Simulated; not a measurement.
ZnCu

Input

```
crystal:
  lattice:
    - [2.945, 0.0, 0.0]
    - [0.0, 2.945, 0.0]
    - [0.0, 0.0, 2.945]
  atoms:
    - { symbol: Zn, position: [0.49681, 0.499396, 0.507865] }
    - { symbol: Cu, position: [0.019019, 0.993904, 0.027985] }
hamiltonian:
  xc: { exchange: rpw86, correlation: pbe }
  pseudopotentials: { kind: paw, source: dft }
  dispersion: d4
kpoints:
  mp_grid: { grid: [7, 7, 7] }
  band_path:
    path:
      - [[0.0, 0.0, 0.0], [0.0, 0.5, 0.0], [0.5, 0.5, 0.0], [0.0, 0.0, 0.0], [0.5, 0.5, 0.5], [0.0, 0.5, 0.0]]
      - [[0.5, 0.5, 0.0], [0.5, 0.5, 0.5]]
    npoints: 14
scf:
  occupations: { method: gaussian, width: 0.01 }
  n_extra_bands: 6
output:
  forces: true
  stress: true
  eigenvalues: true
  fatbands: false
  write_density: true
  write_potential: true
  elf: true
  volumetric_format: npy
```

Launched as:

```sh
dft run input.yaml --threads 2 --pin off --max-ram 5120MiB --backend cpu --events-out ev --progress --plain --runs-dir out
```

Below, planes, directions and counts refer to the conventional cell (a = 4.16 Å, b = 4.16 Å, c = 2.94 Å, α = 90.00°, β = 90.00°, γ = 90.00°).

Space group Cm (the run itself found P1); changed on purpose from its base cell (atoms moved at random by about 0.1 A); not relaxed (largest force 0.4 eV/Å).

These are results of an electronic-structure code, Kohn-Sham DFT of a periodic cell, rPW86-PBE with D4, built-in PAW earlier set, not measurements.

Question: What will maps of the valence pseudo-density and electron localisation function show?

Answer: Zn–Cu (2.54 Å): ρ is about 0.27 e/Å³ halfway; the ELF is about 0.25 at the midpoint (no localised pair shows between them).

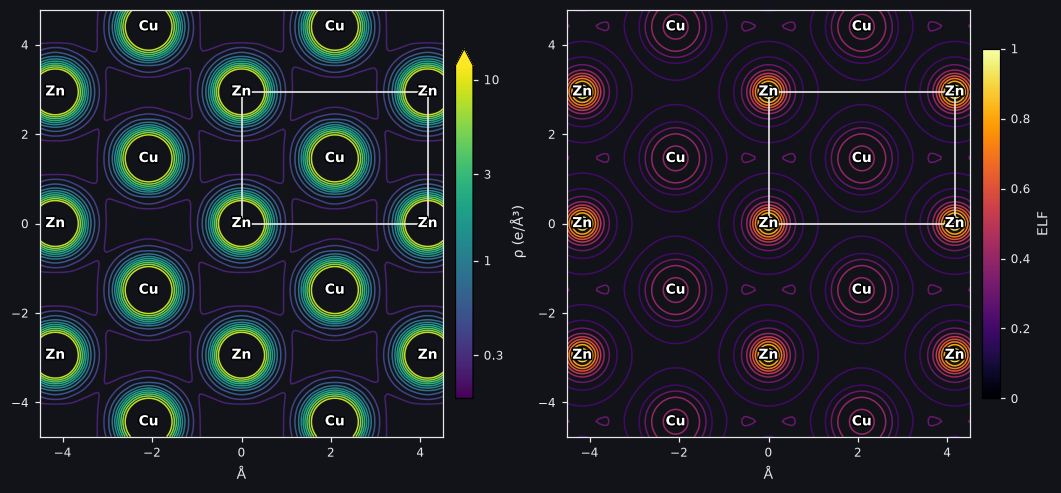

Computed valence pseudo-density and electron localisation function on the (100) plane of the conventional cell, in this order. 

In a PAW calculation such maps are meaningful between the atoms, not at the nuclei.

Timing: the rPW86-PBE+D4 band structure behind this (2 atoms in its input) took 22 s of wall time on 2 threads of Arm Neoverse V1, with a peak memory of 0.51 GiB. The host was shared, and the program was a development build.
